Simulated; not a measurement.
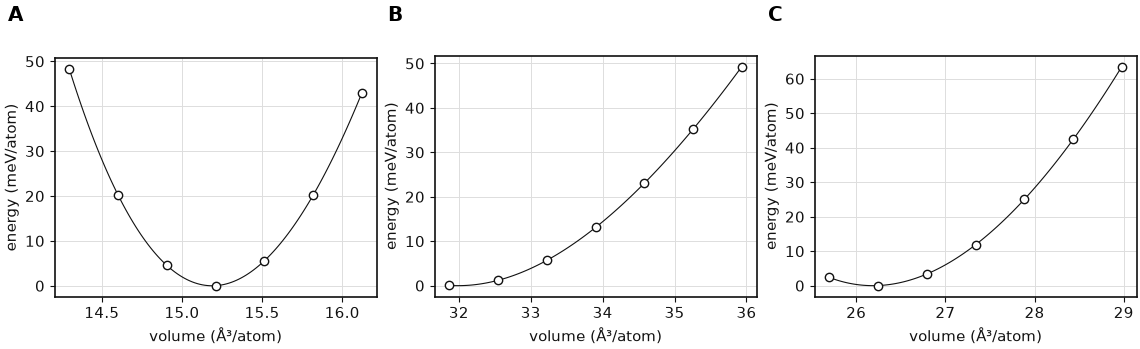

Each panel shows the energy against volume for one of these solids: AgI, F-43m (No. 216); LaP, Fm-3m (No. 225); NbRu, P4/mmm (No. 123).

How it was computed, with an electronic-structure code: all-electron LAPW DFT, no spin polarisation; energies at scaled volumes of the given cell, shape and fractions fixed, counted from the fit's minimum, third-order Birch-Murnaghan fit. Level: LDA.

Q: Which panel belongs to which solid?

A: A is NbRu (energy from 0.02 meV/atom to 48.25 meV/atom, V0 15.19 Å³/atom, B0 266 GPa); B is AgI (energy from 0.06 meV/atom to 49.31 meV/atom, V0 31.99 Å³/atom, B0 41.6 GPa); C is LaP (energy from 0.03 meV/atom to 63.54 meV/atom, V0 26.19 Å³/atom, B0 80.7 GPa).

For AgI, limits of the calculation: the fit and the printed pressures may not fully agree, or the minimum may lie near the end of the range.

For NbRu, limits of the calculation: the atomic fractions, and in a volume scan the shape, are frozen while scaling, which makes layered, chain and framework solids too stiff.

Cost: 3 timed runs behind this (LDA equation of state; inputs of 2 atoms) took 18 s to 3.2 min of wall time each, on 1 to 2 threads of various AMD EPYC, Arm Neoverse and Intel Xeon processors. The hosts were shared, so the times are rough. The program was a development build.
